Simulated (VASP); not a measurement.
Geometry relaxation of RuSi (part 2 of 2)

Continued. System: RuSi (Pm-3m, 2 atoms in the cell). Method: Kohn-Sham DFT of a periodic cell, PBE, VASP PAW PBE potentials, recommended, no spin polarisation (VASP 6.6.1); cutoff 600 eV, 14×14×14 k-mesh, fermi-dirac of 0.15 eV. The structure derives from a Materials Project entry. It belongs to a series of runs on one base structure; here: cell and atoms relaxed tightly for response.

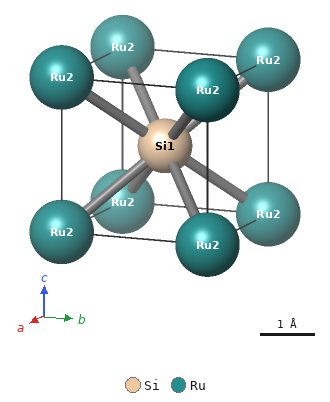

Figure 1. The geometry at step 1 of the log (ball-and-stick view of the cell of the calculation, seen slightly off an axis; atoms are numbered from 1 in the order of the input).

Parts of OUTCAR, continued
```
  FORCE on cell =-STRESS in cart. coord.  units (eV):
  Direction    XX          YY          ZZ          XY          YZ          ZX
  --------------------------------------------------------------------------------------
  -------------------------------------------------------------------------------------
  Total        0.0312724      0.0312724      0.0312724      0.0000000      0.0000000     -0.0000000
  in kB        1.9797819      1.9797819      1.9797819      0.0000000      0.0000000     -0.0000000
  external PRESSURE =       1.9797819 kB  Pullay stress =       0.0000000 kB

 VOLUME and BASIS-vectors are now :
 -----------------------------------------------------------------------------
  energy-cutoff  :      600.00
  volume of cell :       25.31
      direct lattice vectors                 reciprocal lattice vectors
     2.935969727  0.000000000  0.000000000     0.340602967  0.000000000  0.000000000
     0.000000000  2.935969727  0.000000000     0.000000000  0.340602967  0.000000000
     0.000000000  0.000000000  2.935969727     0.000000000  0.000000000  0.340602967

 POSITION                                       TOTAL-FORCE (eV/Angst)
 -----------------------------------------------------------------------------------
      1.46798      1.46798      1.46798         0.000000      0.000000      0.000000
      0.00000      0.00000      0.00000         0.000000      0.000000      0.000000
 -----------------------------------------------------------------------------------
    total drift:                                0.000000      0.000000      0.000000

  FREE ENERGIE OF THE ION-ELECTRON SYSTEM (eV)
  ---------------------------------------------------
  free  energy   TOTEN  =       -15.9207745695 eV

  energy  without entropy=      -15.8934238541  energy(sigma->0) =      -15.90709921

--------------------------------------- Ionic step        2  -------------------------------------------

 number of electron      18.0000001 magnetization

------------------------ aborting loop because EDIFF is reached ----------------------------------------

  FORCE on cell =-STRESS in cart. coord.  units (eV):
  Direction    XX          YY          ZZ          XY          YZ          ZX
  --------------------------------------------------------------------------------------
  -------------------------------------------------------------------------------------
  Total       -0.0591620     -0.0591620     -0.0591620      0.0000000     -0.0000000      0.0000000
  in kB       -3.7369415     -3.7369415     -3.7369415      0.0000000     -0.0000000      0.0000000
  external PRESSURE =      -3.7369415 kB  Pullay stress =       0.0000000 kB

 VOLUME and BASIS-vectors are now :
 -----------------------------------------------------------------------------
  energy-cutoff  :      600.00
  volume of cell :       25.37
      direct lattice vectors                 reciprocal lattice vectors
     2.938184424 -0.000000000 -0.000000000     0.340346233  0.000000000 -0.000000000
     0.000000000  2.938184424  0.000000000     0.000000000  0.340346233 -0.000000000
     0.000000000  0.000000000  2.938184424     0.000000000 -0.000000000  0.340346233

 POSITION                                       TOTAL-FORCE (eV/Angst)
 -----------------------------------------------------------------------------------
      1.46909      1.46909      1.46909        -0.000000     -0.000000      0.000000
      0.00000      0.00000      0.00000         0.000000      0.000000      0.000000
 -----------------------------------------------------------------------------------
    total drift:                               -0.000000      0.000000      0.000000

  FREE ENERGIE OF THE ION-ELECTRON SYSTEM (eV)
  ---------------------------------------------------
  free  energy   TOTEN  =       -15.9207394649 eV

  energy  without entropy=      -15.8932205438  energy(sigma->0) =      -15.90698000

--------------------------------------- Ionic step        3  -------------------------------------------

 number of electron      18.0000001 magnetization

 Free energy of the ion-electron system (eV)
  ---------------------------------------------------
  ext. energy  EPLUGINS =         0.00000000
  ---------------------------------------------------
  free energy    TOTEN  =       -15.92078567 eV

  energy without entropy =      -15.89338072  energy(sigma->0) =      -15.90708320

 E-fermi :  13.1547     XC(G=0): -13.1355     alpha+bet :-20.2026

 val. band max:       13.1483823215   @ k =   0.5000   0.4286   0.3571
 cond. band min:      13.2439828305   @ k =   0.5000   0.5000   0.4286
 fundamental gap:      0.0956005091
 Fermi energy:        13.1546726444

 k-point     1 :       0.0000    0.0000    0.0000
  band No.  band energies     occupation
      1     -29.7495      2.00000
      2     -29.7495      2.00000
      3     -29.7495      2.00000
      4       0.0494      2.00000
      5       8.1050      2.00000
      6       8.1050      2.00000
      7      12.2033      1.99649
      8      12.2033      1.99649
      9      12.2033      1.99649
     10      15.6820      0.00000
     11      15.6820      0.00000
     12      15.6820      0.00000
     13      22.4261      0.00000

 k-point     2 :       0.0714    0.0000    0.0000
  band No.  band energies     occupation
      1     -29.7626      2.00000
      2     -29.7483      2.00000
      3     -29.7483      2.00000
      4       0.1475      2.00000
      5       8.1122      2.00000
      6       8.1452      2.00000
      7      11.9941      1.99913
      8      11.9941      1.99913
      9      12.2186      1.99611
     10      15.3147      0.00000
     11      15.9624      0.00000
     12      15.9624      0.00000
     13      22.1856      0.00000

 k-point     3 :       0.1429    0.0000    0.0000
  band No.  band energies     occupation
      1     -29.7991      2.00000
      2     -29.7451      2.00000
      3     -29.7451      2.00000
      4       0.4377      2.00000
      5       8.0815      2.00000
      6       8.2608      2.00000
      7      11.5181      1.99996
      8      11.5181      1.99996
      9      12.2620      1.99481
     10      14.5455      0.00019
     11      16.6554      0.00000
     12      16.6554      0.00000
     13      21.5587      0.00000

 k-point     4 :       0.2143    0.0000    0.0000
  band No.  band energies     occupation
      1     -29.8516      2.00000
      2     -29.7405      2.00000
      3     -29.7405      2.00000
      4       0.9084      2.00000
      5       7.8669      2.00000
      6       8.4370      2.00000
      7      10.9851      2.00000
      8      10.9851      2.00000
      9      12.3256      1.99207
     10      13.8955      0.01422
     11      17.5601      0.00000
     12      17.5601      0.00000
     13      20.7408      0.00000

 k-point     5 :       0.2857    0.0000    0.0000
  band No.  band energies     occupation
      1     -29.9094      2.00000
      2     -29.7353      2.00000
      3     -29.7353      2.00000
      4       1.5413      2.00000
      5       7.3270      2.00000
      6       8.6471      2.00000
      7      10.5077      2.00000
      8      10.5077      2.00000
      9      12.3978      1.98721
     10      13.6607      0.06627
     11      18.5781      0.00000
     12      18.5781      0.00000
     13      19.9129      0.00000

 [... the levels of 18 k-points are left out ...]

 k-point    24 :       0.3571    0.2143    0.0000
  band No.  band energies     occupation
      1     -29.9482      2.00000
      2     -29.8287      2.00000
      3     -29.7217      2.00000
      4       2.8407      2.00000
      5       6.8781      2.00000
      6       8.8574      2.00000
      7       9.8606      2.00000
      8      10.3987      2.00000
      9      11.5907      1.99994
     10      14.0219      0.00615
     11      16.9497      0.00000
     12      20.1143      0.00000
     13      20.1762      0.00000

 [... further k-points ...]

------------------------ aborting loop because EDIFF is reached ----------------------------------------

  FORCE on cell =-STRESS in cart. coord.  units (eV):
  Direction    XX          YY          ZZ          XY          YZ          ZX
  --------------------------------------------------------------------------------------
  -------------------------------------------------------------------------------------
  Total        0.0017977      0.0017977      0.0017977      0.0000000      0.0000000     -0.0000000
  in kB        0.1137259      0.1137259      0.1137259      0.0000000      0.0000000     -0.0000000
  external PRESSURE =       0.1137259 kB  Pullay stress =       0.0000000 kB

 VOLUME and BASIS-vectors are now :
 -----------------------------------------------------------------------------
  energy-cutoff  :      600.00
  volume of cell :       25.33
      direct lattice vectors                 reciprocal lattice vectors
     2.936685198 -0.000000000 -0.000000000     0.340519985  0.000000000 -0.000000000
     0.000000000  2.936685198  0.000000000     0.000000000  0.340519985 -0.000000000
     0.000000000  0.000000000  2.936685198     0.000000000 -0.000000000  0.340519985

 POSITION                                       TOTAL-FORCE (eV/Angst)
 -----------------------------------------------------------------------------------
      1.46834      1.46834      1.46834        -0.000000     -0.000000     -0.000000
      0.00000      0.00000      0.00000         0.000000      0.000000      0.000000
 -----------------------------------------------------------------------------------
    total drift:                                0.000000      0.000000      0.000000

  FREE ENERGIE OF THE ION-ELECTRON SYSTEM (eV)
  ---------------------------------------------------
  free  energy   TOTEN  =       -15.9207856730 eV

  energy  without entropy=      -15.8933807200  energy(sigma->0) =      -15.90708320

 reached required accuracy - stopping structural energy minimisation
```

CONTCAR
```
SiRu
   1.00000000000000
     2.9366851982672961   -0.0000000000000000   -0.0000000000000000
     0.0000000000000000    2.9366851982672961    0.0000000000000000
     0.0000000000000000    0.0000000000000000    2.9366851982672961
  Si              Ru
     1     1
Direct
     0.5000000000000000    0.5000000000000000    0.5000000000000000
     0.0000000000000000    0.0000000000000000    0.0000000000000000

  0.00000000E+00  0.00000000E+00  0.00000000E+00
  0.00000000E+00  0.00000000E+00  0.00000000E+00
```

Trajectory as extended XYZ (Å, eV, eV/Å), 3 frames, from step=0 to step=2
```
2
Lattice="2.9360 0.0000 0.0000 0.0000 2.9360 0.0000 0.0000 0.0000 2.9360" Properties=species:S:1:pos:R:3:forces:R:3 step=0 energy=-15.92077
Si    1.4680    1.4680    1.4680    0.0000   0.0000   0.0000
Ru    0.0000    0.0000    0.0000    0.0000   0.0000   0.0000
2
Lattice="2.9382 -0.0000 -0.0000 0.0000 2.9382 0.0000 0.0000 0.0000 2.9382" Properties=species:S:1:pos:R:3:forces:R:3 step=1 energy=-15.92074
Si    1.4691    1.4691    1.4691    0.0000   0.0000   0.0000
Ru    0.0000    0.0000    0.0000    0.0000   0.0000   0.0000
2
Lattice="2.9367 -0.0000 -0.0000 0.0000 2.9367 0.0000 0.0000 0.0000 2.9367" Properties=species:S:1:pos:R:3:forces:R:3 step=2 energy=-15.92079
Si    1.4683    1.4683    1.4683    0.0000   0.0000   0.0000
Ru    0.0000    0.0000    0.0000    0.0000   0.0000   0.0000
```

This output came from the following input.

INCAR
```
SYSTEM = SiRu
PREC     = Accurate       ! precision mode
ENCUT    = 600            ! plane-wave cutoff, eV
EDIFF    = 1E-7           ! SCF threshold, eV
ISMEAR   = -1             ! smearing method
SIGMA    = 0.15           ! smearing width, eV
LREAL    = .FALSE.        ! projectors in reciprocal space
LASPH    = .TRUE.         ! aspherical terms in the spheres
NELM     = 100            ! most SCF steps
ALGO     = Normal         ! electronic algorithm
ISIF     = 3              ! what is computed and relaxed
LWAVE    = .FALSE.        ! write WAVECAR
LCHARG   = .FALSE.        ! write CHGCAR
GGA      = PE             ! functional
IBRION   = 2              ! ionic algorithm
NSW      = 80             ! ionic steps
EDIFFG   = -0.001         ! ionic threshold
```

KPOINTS
```
regular mesh
0
G
  14 14 14
  0 0 0
```

POSCAR
```
SiRu
1.0
    2.9359697269      0.0000000000      0.0000000000
    0.0000000000      2.9359697269      0.0000000000
    0.0000000000      0.0000000000      2.9359697269
Si Ru
1 1
Direct
    0.5000000000      0.5000000000      0.5000000000
    0.0000000000      0.0000000000      0.0000000000
```

Run as:
```bash
cat potpaw_PBE.64/Si/POTCAR potpaw_PBE.64/Ru_pv/POTCAR > POTCAR
mpirun -np 1 vasp_std > vasp.out
```

Results in brief

| quantity | value |
| --- | --- |
| outcome | converged |
| space group (tolerance 0.01 Å) | Pm-3m (221) |
| electrons treated | 18 |
| free energy | −15.9208 eV |
| Fermi energy | 13.155 eV |
| gap on the k-point mesh | none (metallic) |
| pressure | 0.01 GPa |
| final volume | 25.33 Å³ |
| largest force (length of the vector) at the end | under 0.001 eV/Å |
| final cell | a = 2.937 Å, b = 2.937 Å, c = 2.937 Å, α = 90.00°, β = 90.00°, γ = 90.00° |
| hardware | 1 thread of Intel Xeon (Sapphire Rapids), 128 GiB of memory available, shared host |
| wall time | 34 s |
| peak memory | 0.18 GiB |
